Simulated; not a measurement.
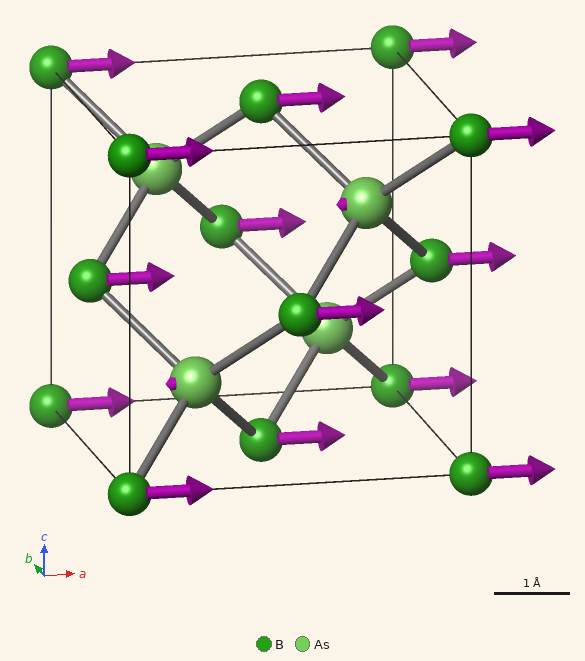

The lowest optical mode of solid BAs relaxed at 9 GPa, space group F-43m (No. 216), at the zone centre. The purple arrows give the relative displacements of the atoms. The picture is a ball-and-stick view of the conventional cell (4 times the calculation's cell), seen slightly off an axis. Lengths and directions refer to the drawn axes.

Level of theory: DFT PBE, scalar-relativistic, plane waves, PAW.

Input
```yaml
crystal:
  lattice:
    - [0.0, 2.356654087, 2.356654087]
    - [2.356654087, 0.0, 2.356654087]
    - [2.356654087, 2.356654087, 0.0]
  atoms:
    - { symbol: B, position: [0.0, 0.0, 0.0] }
    - { symbol: As, position: [0.75, 0.75, 0.75] }
basis:
  ecutwfc: 420
kpoints:
  mp_grid: { grid: [10, 10, 10] }
hamiltonian:
  xc: pbe
scf:
  occupations: { method: fixed }
output:
  eigenvalues: true
phonons:
  method: dfpt
  dielectric: true
  rigid_motions: translations
  eigenvectors: true
```

Launched with:
```bash
dft run input.yaml --threads 1 --pin off --max-ram 3072MiB --backend cpu --events-out ev --progress --plain --runs-dir out
```

Frequencies are those without the non-analytic (LO–TO) term.

> Is the structure stable against all modes at this point?

Yes: this softest mode has a real frequency, and so have all others here. That speaks for this wave vector alone: the rest of the zone isn't judged here. This is the T₂ mode (triply degenerate; one member of the set is drawn) at 719 cm⁻¹, the only optical level, infrared- and Raman-active by symmetry. The B sublattice moves against the As sublattice, along a; the kinetic energy is shared as B 87 %, As 13 %. Its infrared intensity is 2.8 (D/Å)²/amu for the set. The value is the transverse one; the longitudinal partner lies at 725 cm⁻¹.

Timing: the PBE phonon run behind this needed 1.9 min of wall time on one thread of AMD EPYC (Zen 3), with a peak memory of 0.58 GiB. The host was shared with other jobs. The program was a development build.
